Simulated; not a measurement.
# Single-point calculation, with input and output: Ge16H2CF2 (part 2 of 2)

Continued. System: Ge16H2CF2 (slab, 21 atoms in the cell). Method: DFT PBE+D3(BJ), scalar-relativistic, plane waves, PAW, no spin polarisation; cutoff 420 eV, 3×4×1 k-mesh, Gaussian smearing of 0.1 eV. The structure derives from an entry of the Crystallography Open Database. It belongs to a series of runs on one base structure; here: the whole at its places in the relaxed adsorbed structure.

Output, continued:
```
  k-point 1: bands = ["-27.5284", "-26.1246", "-25.1675", "-25.1167", "-25.0982", "-25.0885", "-25.0868", "-25.0813", "-25.0741", "-25.0683", "-25.0642", "-25.0592", "-25.0535", "-25.0511", "-25.0408", "-25.0268", "-25.0199", "-25.0174", "-25.0105", "-25.0043", "-24.9951", "-24.9919", "-24.9833", "-24.9813", "-24.9747", "-24.9688", "-24.9660", "-24.9630", "-24.9537", "-24.9497", "-24.9405", "-24.9315", "-24.9245", "-24.9050", "-24.8981", "-24.8972", "-24.8908", "-24.8829", "-24.8775", "-24.8663", "-24.8604", "-24.8565", "-24.8551", "-24.8423", "-24.8373", "-24.8258", "-24.8104", "-24.8048", "-24.7916", "-24.7907", "-24.7835", "-24.7827", "-24.7590", "-24.7376", "-24.7288", "-24.7112", "-24.6810", "-24.6719", "-24.6684", "-24.6657", "-24.6532", "-24.6350", "-24.6345", "-24.6178", "-24.5861", "-24.5758", "-24.5647", "-24.5632", "-24.5459", "-24.5034", "-24.4949", "-24.4803", "-24.4659", "-24.4614", "-24.4487", "-24.4472", "-24.4455", "-24.4414", "-24.4354", "-24.4320", "-24.4219", "-24.4174", "-13.6189", "-12.1652", "-11.1639", "-10.5251", "-10.3487", "-10.3192", "-10.1408", "-9.5146", "-9.4587", "-9.4270", "-9.2882", "-9.2692", "-7.9220", "-7.8631", "-7.3833", "-7.2263", "-7.1652", "-7.0742", "-6.1263", "-6.0703", "-5.7417", "-5.5026", "-4.2944", "-3.8527", "-3.7015", "-3.3245", "-3.3181", "-3.2222", "-3.1726", "-2.6904", "-2.6091", "-2.5997", "-2.1873", "-1.8183", "-1.6087", "-1.3515", "-1.0372", "-0.8981", "-0.6703", "-0.5345", "-0.5016", "-0.0770", "-0.0445", "0.2452", "1.1569", "1.2638", "1.3427", "1.6218", "1.8480", "2.0967", "2.1243", "2.1704", "2.4293", "3.0652", "3.3720", "3.4294", "3.4964", "3.7401", "3.8532", "3.9733", "4.1005", "4.2702", "4.6148", "4.6472", "4.8128"]
  k-point 2: bands = ["-27.5283", "-26.1247", "-25.1678", "-25.1166", "-25.0984", "-25.0879", "-25.0853", "-25.0815", "-25.0681", "-25.0672", "-25.0657", "-25.0636", "-25.0573", "-25.0538", "-25.0388", "-25.0310", "-25.0177", "-25.0125", "-25.0091", "-25.0022", "-24.9918", "-24.9902", "-24.9851", "-24.9815", "-24.9743", "-24.9728", "-24.9682", "-24.9661", "-24.9546", "-24.9534", "-24.9378", "-24.9321", "-24.9285", "-24.9085", "-24.8977", "-24.8910", "-24.8844", "-24.8767", "-24.8764", "-24.8693", "-24.8637", "-24.8624", "-24.8599", "-24.8339", "-24.8290", "-24.8242", "-24.8166", "-24.8040", "-24.7929", "-24.7916", "-24.7885", "-24.7813", "-24.7579", "-24.7378", "-24.7289", "-24.7120", "-24.6813", "-24.6726", "-24.6695", "-24.6639", "-24.6486", "-24.6347", "-24.6344", "-24.6213", "-24.5852", "-24.5750", "-24.5658", "-24.5640", "-24.5452", "-24.5037", "-24.4951", "-24.4807", "-24.4657", "-24.4614", "-24.4488", "-24.4472", "-24.4457", "-24.4414", "-24.4355", "-24.4320", "-24.4220", "-24.4174", "-13.6215", "-11.5299", "-11.3945", "-10.7300", "-10.5871", "-10.4057", "-10.2554", "-9.5123", "-9.4506", "-9.4306", "-9.2190", "-9.1832", "-8.0879", "-7.9146", "-7.7164", "-7.4532", "-6.9818", "-6.5740", "-6.1213", "-6.0532", "-5.7251", "-5.4523", "-4.9218", "-4.2789", "-3.5946", "-3.5929", "-3.5185", "-3.1241", "-2.4137", "-2.2189", "-2.0131", "-1.9750", "-1.9581", "-1.8657", "-1.4624", "-1.4341", "-1.4190", "-1.3271", "-1.1254", "-0.9020", "-0.5667", "-0.3700", "0.0990", "0.4969", "1.2120", "1.2905", "1.6992", "1.7259", "1.9920", "2.4388", "2.7290", "2.8550", "3.0378", "3.4259", "3.5362", "3.6549", "3.7332", "3.8277", "4.0511", "4.0629", "4.2917", "4.3086", "4.3541", "4.4882", "4.5556"]
  k-point 6: bands = ["-27.5284", "-26.1246", "-25.1675", "-25.1168", "-25.0989", "-25.0916", "-25.0902", "-25.0814", "-25.0787", "-25.0667", "-25.0642", "-25.0621", "-25.0538", "-25.0485", "-25.0392", "-25.0294", "-25.0181", "-25.0161", "-25.0098", "-25.0015", "-24.9920", "-24.9866", "-24.9822", "-24.9759", "-24.9719", "-24.9691", "-24.9635", "-24.9594", "-24.9570", "-24.9462", "-24.9362", "-24.9287", "-24.9250", "-24.9166", "-24.8998", "-24.8945", "-24.8912", "-24.8857", "-24.8813", "-24.8730", "-24.8694", "-24.8553", "-24.8544", "-24.8489", "-24.8333", "-24.8281", "-24.8132", "-24.8010", "-24.7953", "-24.7856", "-24.7795", "-24.7787", "-24.7590", "-24.7506", "-24.7182", "-24.7116", "-24.6753", "-24.6728", "-24.6671", "-24.6611", "-24.6540", "-24.6503", "-24.6109", "-24.6086", "-24.5956", "-24.5730", "-24.5693", "-24.5632", "-24.5539", "-24.5309", "-24.4778", "-24.4738", "-24.4639", "-24.4613", "-24.4528", "-24.4492", "-24.4466", "-24.4412", "-24.4345", "-24.4324", "-24.4194", "-24.4158", "-13.6190", "-11.9471", "-11.3227", "-10.9362", "-10.2774", "-10.1541", "-9.9202", "-9.9065", "-9.5092", "-9.4457", "-9.4219", "-9.2481", "-7.8525", "-7.7549", "-7.3584", "-7.2107", "-6.6593", "-6.1251", "-6.0761", "-5.8793", "-5.7923", "-5.6629", "-4.3878", "-4.2906", "-3.9811", "-3.8595", "-3.4856", "-3.4247", "-3.0171", "-2.8139", "-2.6986", "-2.4860", "-2.4354", "-2.1473", "-2.0751", "-1.8724", "-1.4345", "-1.2047", "-0.6970", "-0.4568", "-0.4349", "-0.0936", "0.3678", "0.6435", "1.4049", "1.8340", "2.0171", "2.2402", "2.2624", "2.4914", "2.5948", "2.7836", "2.9999", "3.1580", "3.3942", "3.5470", "3.7402", "3.7954", "3.9656", "4.0853", "4.1618", "4.4345", "4.4908", "4.5521", "4.6829"]
```

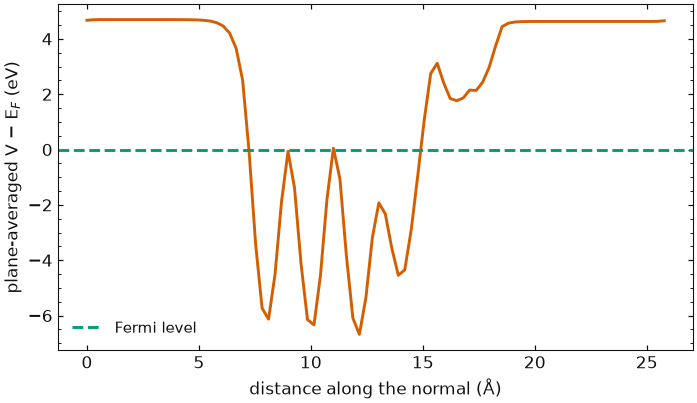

Figure 1. Plane average of the electrostatic potential energy of an electron across the cell, from the Fermi level. The vacuum level lies 4.63 eV above the Fermi level on the upper side and 4.70 eV on the lower.

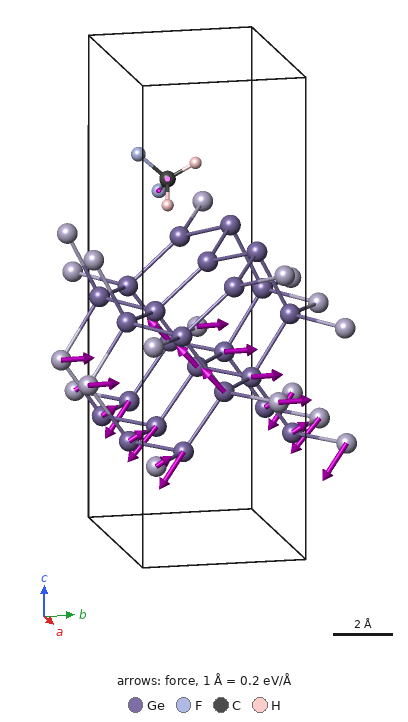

Figure 2. Forces on the atoms as pink arrows (ball-and-stick view of the cell of the calculation, with the vacuum cut short, seen slightly off an axis; neighbours outside the cell are drawn fainter); the smallest are left out. The largest act on Ge3 (0.31 eV/Å); Ge4 (0.31 eV/Å); Ge6 (0.25 eV/Å); Ge7, Ge8 (0.23 eV/Å), among others. Atoms are counted from 1 in the order of the input and aren't labelled in the picture. The geometry is not a stationary point of this energy.

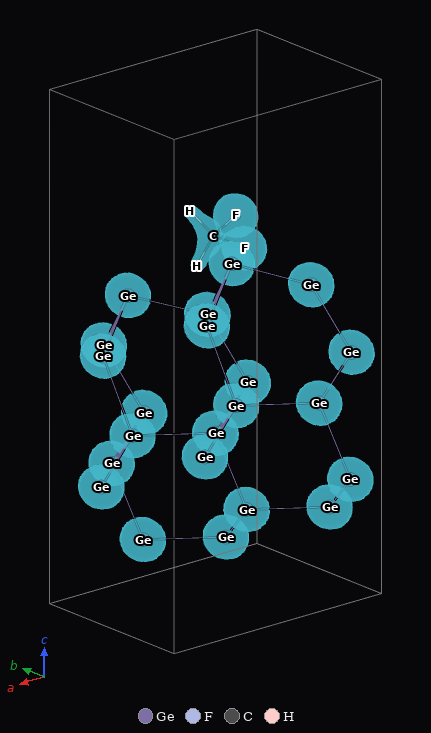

Figure 3. Isosurface of the valence pseudo-density at 1.5 e/Å³ (cyan), seen at an oblique angle. Sticks mark near contacts. At this value the density breaks into separate islands; it holds about 65 % of the electrons treated as valence (semicore included). It is pinched off along the Ge–Ge (2.45 Å) and Ge–Ge (2.49 Å) contacts. On the grid the lowest density along these lines, outside the cores, is 2 e/Å³ (C–H, 1.10 Å), 2 e/Å³ (C–F, 1.37 Å), 0.49 e/Å³ (Ge–Ge, 2.45 Å) and 0.47 e/Å³ (Ge–Ge, 2.49 Å). Core electrons are frozen (PAW), so the fields are smoothed inside the atomic spheres.

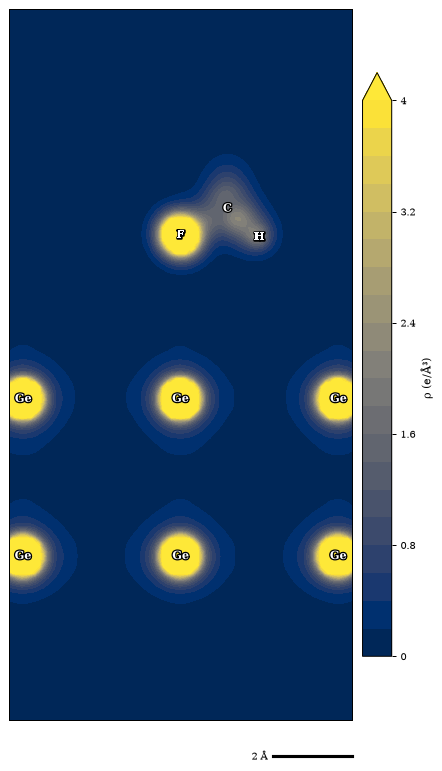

Figure 4. Valence electron density on the (010) plane of the calculation cell, a cut from vacuum to vacuum. C–H (1.10 Å): ρ at the midpoint is about 2.1 e/Å³. C–F (1.38 Å): ρ at the midpoint is about 2.1 e/Å³. The density dies away to nearly zero in the vacuum.

The run was set up as follows.

Input:
```yaml
crystal:
  lattice:
    - [8.0601468051, 0.0, 0.0]
    - [0.0, 5.6993844632, 0.0]
    - [0.0, 0.0, 26.0703101038]
  atoms:
    - { symbol: Ge, position: [0.25, 0.0, 0.3068624795] }
    - { symbol: Ge, position: [0.75, 0.0, 0.3068624795] }
    - { symbol: Ge, position: [0.5, 0.25, 0.3068624795] }
    - { symbol: Ge, position: [0.0, 0.25, 0.3068624795] }
    - { symbol: Ge, position: [0.5, 0.5, 0.3841548743] }
    - { symbol: Ge, position: [0.0, 0.5, 0.3841548743] }
    - { symbol: Ge, position: [0.75, 0.75, 0.3841548743] }
    - { symbol: Ge, position: [0.25, 0.75, 0.3841548743] }
    - { symbol: Ge, position: [0.7496632078, -0.0134664344, 0.4659850973] }
    - { symbol: Ge, position: [0.2504823624, -0.015767255, 0.4663231398] }
    - { symbol: Ge, position: [0.0006702548, 0.2402178901, 0.4609790465] }
    - { symbol: Ge, position: [0.4995271432, 0.242391694, 0.4610026289] }
    - { symbol: Ge, position: [0.0025267905, 0.5591865937, 0.5237668954] }
    - { symbol: Ge, position: [0.4990961355, 0.5650803463, 0.5236248119] }
    - { symbol: Ge, position: [0.2494102193, 0.7869901766, 0.5531087623] }
    - { symbol: Ge, position: [0.7524893393, 0.7823006122, 0.5515237554] }
    - { symbol: F, position: [0.6480775199, 0.0899077999, 0.682741446] }
    - { symbol: C, position: [0.6495322963, 0.2684338362, 0.6476929332] }
    - { symbol: F, position: [0.5001750094, 0.2655712764, 0.6217114547] }
    - { symbol: H, position: [0.749142368, 0.2357224487, 0.6197188987] }
    - { symbol: H, position: [0.6597512328, 0.4368710794, 0.6680124488] }
basis:
  ecutwfc: 420
kpoints:
  mp_grid: { grid: [3, 4, 1] }
hamiltonian:
  xc: pbe
  dispersion: d3bj
scf:
  occupations: { method: gaussian, width: 0.1 }
output:
  forces: true
  eigenvalues: true
  write_density: true
  volumetric_format: npy
efield:
  axis: 3
  dipole_correction: true
  ramp_width: 0.04
```

Command:
```bash
dft run input.yaml --threads 4 --pin off --max-ram 10240MiB --backend cpu --events-out ev --progress --plain --runs-dir out
```

Summary:

```tsv
quantity	value
outcome	converged
electrons treated	244
free energy	−70615.9861 eV
work function, top face	4.63 eV
work function, bottom face	4.70 eV
Fermi energy	−0.468 eV
gap on the k-point mesh	none (metallic)
work function (upper face)	4.63 eV
largest force (length of the vector)	0.314 eV/Å
hardware	4 threads of AMD EPYC (Zen 5), 32 GiB of memory available, shared host
wall time	15 s (CPU time 60 s)
peak memory	3.4 GiB
```
